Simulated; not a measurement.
# Calculations on Si$_{16}$O

**1. Relaxation**

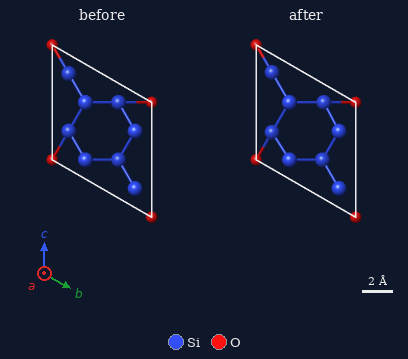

The structure of a defect cell of composition Si$_{16}$O (coarse preliminary run) before (left) and after (right) a relaxation, at one scale.

The picture is a ball-and-stick view of the cell of the calculation, seen along the a axis.

Case: O interstitial, charge +0, atoms relaxed at the host's cell.

Level of theory: DFT PBE, scalar-relativistic, plane waves, PAW.

Input
```yaml
crystal:
  lattice:
    - [0.0, 0.0, 6.3650227274]
    - [7.7025612697, 1.0e-10, 0.0]
    - [-3.8512806349, 6.6706137337, 0.0]
  atoms:
    - { symbol: Si, position: [0.0629309403, 0.1666666667, 0.3333333333] }
    - { symbol: Si, position: [0.0629309403, 0.1666666667, 0.8333333333] }
    - { symbol: Si, position: [0.0629309403, 0.6666666667, 0.3333333333] }
    - { symbol: Si, position: [0.0629309403, 0.6666666667, 0.8333333333] }
    - { symbol: Si, position: [0.5629309403, 0.3333333333, 0.1666666667] }
    - { symbol: Si, position: [0.5629309403, 0.3333333333, 0.6666666667] }
    - { symbol: Si, position: [0.5629309403, 0.8333333333, 0.1666666667] }
    - { symbol: Si, position: [0.5629309403, 0.8333333333, 0.6666666667] }
    - { symbol: Si, position: [0.4370690597, 0.1666666667, 0.3333333333] }
    - { symbol: Si, position: [0.4370690597, 0.1666666667, 0.8333333333] }
    - { symbol: Si, position: [0.4370690597, 0.6666666667, 0.3333333333] }
    - { symbol: Si, position: [0.4370690597, 0.6666666667, 0.8333333333] }
    - { symbol: Si, position: [0.9370690597, 0.3333333333, 0.1666666667] }
    - { symbol: Si, position: [0.9370690597, 0.3333333333, 0.6666666667] }
    - { symbol: Si, position: [0.9370690597, 0.8333333333, 0.1666666667] }
    - { symbol: Si, position: [0.9370690597, 0.8333333333, 0.6666666667] }
    - { symbol: O, position: [0.25, 0.0, 0.0] }
  host:
    lattice:
      - [3.8512806348, 0.0, 0.0]
      - [-1.9256403174, 3.3353068669, 0.0]
      - [0.0, 0.0, 6.3650227274]
    atoms:
      - { symbol: Si, position: [0.3333333333, 0.6666666667, 0.0629309403] }
      - { symbol: Si, position: [0.6666666667, 0.3333333333, 0.5629309403] }
      - { symbol: Si, position: [0.3333333333, 0.6666666667, 0.4370690597] }
      - { symbol: Si, position: [0.6666666667, 0.3333333333, 0.9370690597] }
basis:
  ecutwfc: 420
  xc_grid: 2
kpoints:
  mp_grid: { grid: [1, 1, 1], shift: [0.0, 0.0, 0.0] }
hamiltonian:
  xc: pbe
scf:
  occupations: { method: gaussian, width: 0.02 }
output:
  forces: true
  stress: false
  eigenvalues: true
  charged_corrections:
    defect_position: [0.25, 0.0, 0.0]
    epsilon: [[12.6179, 0.0, 0.0], [0.0, 12.6179, 0.0], [0.0, 0.0, 13.7065]]
relax:
  adjacent_minimum: "off"
  f_tol: 0.025
  max_steps: 45
```

Run as
```bash
dft run input.yaml --threads 4 --pin off --max-ram 8192MiB --backend cpu --events-out ev --progress --plain --runs-dir out
```

Summarise the run.

Answer. The largest moves, 0.100 Å, are those of Si1, Si2, Si4, Si9, Si10 and Si12. Si9 goes along [−1 −1 −2]. O stays in place. The cell stays as it was. Some distances before and after: Si1–Si14 2.363 → 2.475 Å, Si10–O17 2.522 → 2.423 Å, Si1–Si9 2.381 → 2.306 Å, Si6–Si14 2.381 → 2.316 Å. Among the angles between lasting bonds that change: Si1–Si15–Si4 109.1° → 104.1°, Si14–Si4–Si15 109.1° → 106.2°, Si15–Si4–Si16 109.1° → 111.4°. Over 4 geometry steps the energy falls by 0.316 eV per cell of the calculation. The largest force component goes from 0.94 to 0.0024 eV/Å.

Limits of the set-up: the k-point mesh may be coarse for a cell with partly filled bands; the periodic images lie only 6.4 Å apart, so the values are limited by the cell's size.

**2. Relaxation**

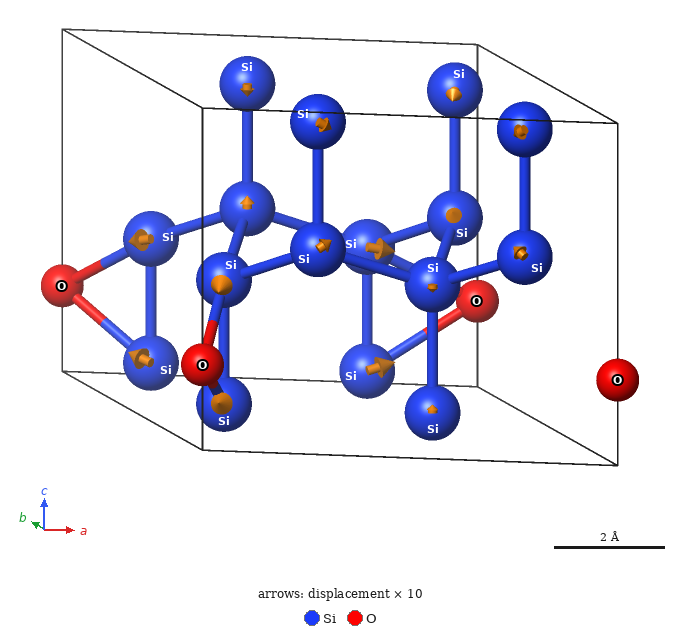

This is a relaxation of a defect cell of composition Si16O (cell charge +1) (coarse preliminary run). The starting structure is drawn; orange arrows show the displacements, 10 times their true length.

Style: ball-and-stick. Shown: the cell of the calculation, reduced to other axes, slightly off an axis. Lengths and directions refer to the drawn axes.

Case: O interstitial, charge +1, atoms relaxed at the host's cell.

Method: DFT PBE, scalar-relativistic, plane waves, PAW.

Input file:
```yaml
crystal:
  lattice:
    - [0.0, 0.0, 6.3650227274]
    - [7.7025612697, 1.0e-10, 0.0]
    - [-3.8512806349, 6.6706137337, 0.0]
  atoms:
    - { symbol: Si, position: [0.068870199, 0.159729245, 0.31945849], spin: 0.077 }
    - { symbol: Si, position: [0.068870199, 0.159729245, 0.840270755], spin: 0.077 }
    - { symbol: Si, position: [0.0627535746, 0.6666666667, 0.3333333333] }
    - { symbol: Si, position: [0.068870199, 0.68054151, 0.840270755], spin: 0.077 }
    - { symbol: Si, position: [0.5637169053, 0.3346695977, 0.1673347988], spin: 0.077 }
    - { symbol: Si, position: [0.5680818319, 0.3333333333, 0.6666666667] }
    - { symbol: Si, position: [0.5637169053, 0.8326652012, 0.1673347988], spin: 0.077 }
    - { symbol: Si, position: [0.5637169053, 0.8326652012, 0.6653304023], spin: 0.077 }
    - { symbol: Si, position: [0.431129801, 0.159729245, 0.31945849], spin: 0.077 }
    - { symbol: Si, position: [0.431129801, 0.159729245, 0.840270755], spin: 0.077 }
    - { symbol: Si, position: [0.4372464254, 0.6666666667, 0.3333333333] }
    - { symbol: Si, position: [0.431129801, 0.68054151, 0.840270755], spin: 0.077 }
    - { symbol: Si, position: [0.9362830947, 0.3346695977, 0.1673347988], spin: 0.077 }
    - { symbol: Si, position: [0.9319181681, 0.3333333333, 0.6666666667] }
    - { symbol: Si, position: [0.9362830947, 0.8326652012, 0.1673347988], spin: 0.077 }
    - { symbol: Si, position: [0.9362830947, 0.8326652012, 0.6653304023], spin: 0.077 }
    - { symbol: O, position: [0.25, 0.0, 0.0], spin: 0.077 }
  host:
    lattice:
      - [3.8512806348, 0.0, 0.0]
      - [-1.9256403174, 3.3353068669, 0.0]
      - [0.0, 0.0, 6.3650227274]
    atoms:
      - { symbol: Si, position: [0.3333333333, 0.6666666667, 0.0629309403] }
      - { symbol: Si, position: [0.6666666667, 0.3333333333, 0.5629309403] }
      - { symbol: Si, position: [0.3333333333, 0.6666666667, 0.4370690597] }
      - { symbol: Si, position: [0.6666666667, 0.3333333333, 0.9370690597] }
total_charge: 1
basis:
  ecutwfc: 420
  xc_grid: 2
kpoints:
  mp_grid: { grid: [1, 1, 1], shift: [0.0, 0.0, 0.0] }
hamiltonian:
  xc: pbe
scf:
  occupations: { method: gaussian, width: 0.02 }
output:
  forces: true
  stress: false
  eigenvalues: true
  populations: true
  charged_corrections:
    defect_position: [0.25, 0.0, 0.0]
    epsilon: [[12.6179, 0.0, 0.0], [0.0, 12.6179, 0.0], [0.0, 0.0, 13.7065]]
magnetization:
  spin_polarized: true
relax:
  adjacent_minimum: "off"
  f_tol: 0.025
  max_steps: 45
```

Command:
```bash
dft run input.yaml --threads 4 --pin off --max-ram 8192MiB --backend cpu --events-out ev --progress --plain --runs-dir out
```

### Which element moves most?

Silicon: up to 0.056 Å, against 0.000 Å for oxygen.

### What did the optimiser do to the structure, and how much energy did it gain?

The largest moves, 0.056 Å, are those of Si1, Si2, Si4, Si9, Si10 and Si12. Si12 goes roughly along [3 1 −1]. O stays in place. The lattice vectors keep their values. Among the contacts that change: Si1–Si14 2.475 → 2.539 Å, Si10–O17 2.423 → 2.369 Å, Si6–Si14 2.316 → 2.267 Å, Si5–Si13 2.371 → 2.340 Å. Among the angles between lasting bonds that change: Si2–Si16–Si4 104.1° → 100.3°, Si14–Si4–Si15 106.2° → 104.1°. After 4 geometry steps the energy has fallen by 97.9 meV per cell of the calculation. Largest force component: 0.54 eV/Å at the start, 0.002 eV/Å at the end. The program noted that the starting moments weren't kept. The run took 9.6 s on 4 threads of Arm Neoverse N1, on a shared host, peak memory 0.46 GiB.

Limits of the set-up: the k-point mesh may be coarse for a cell with partly filled bands; the periodic images lie only 6.4 Å apart, so the values are limited by the cell's size; the cell is charged, on a uniform background, and energies carry no finite-size correction.

**3. Defect**

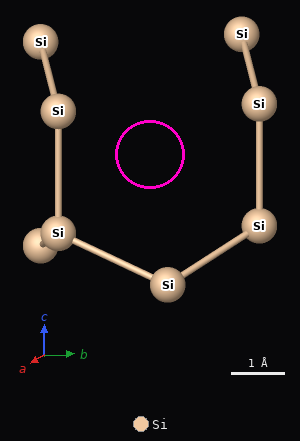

Perfect Si. A ball-and-stick model of the atoms within 4.6 Å of one point, in a slice 3.4 Å thick across the line of sight, seen slightly off an axis.

Theory: DFT PBE, scalar-relativistic, plane waves, PAW. (plane-wave cutoff 420 eV; k-point mesh 1 × 1 × 1; occupations gaussian; smearing width 0.02 eV; collinear spin) The cell is small and the k-mesh coarse, so the numbers are rough. A uniform background neutralises the charged cell. The axes drawn are those of the host's conventional cell.

An extra oxygen atom is put between the host's atoms (an interstitial) at the ringed place, in charge state +1. The supercell has 16 sites, and the atoms are relaxed at the host's cell.

> Predict the relaxed surroundings of the defect.

The O atom starts at a place that has, in the undisturbed host, about 12 Si at 2.52 to 2.99 Å around it and ends with 6 Si at 2.37 Å. Of the host's atoms, a silicon atom moves furthest from its site, by 0.16 Å.

The relaxed defect, seen from the same direction:

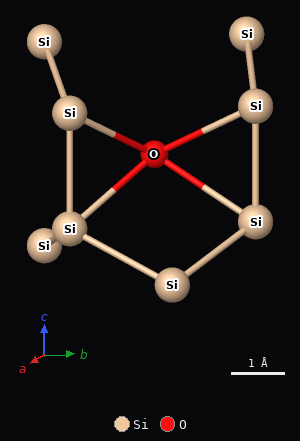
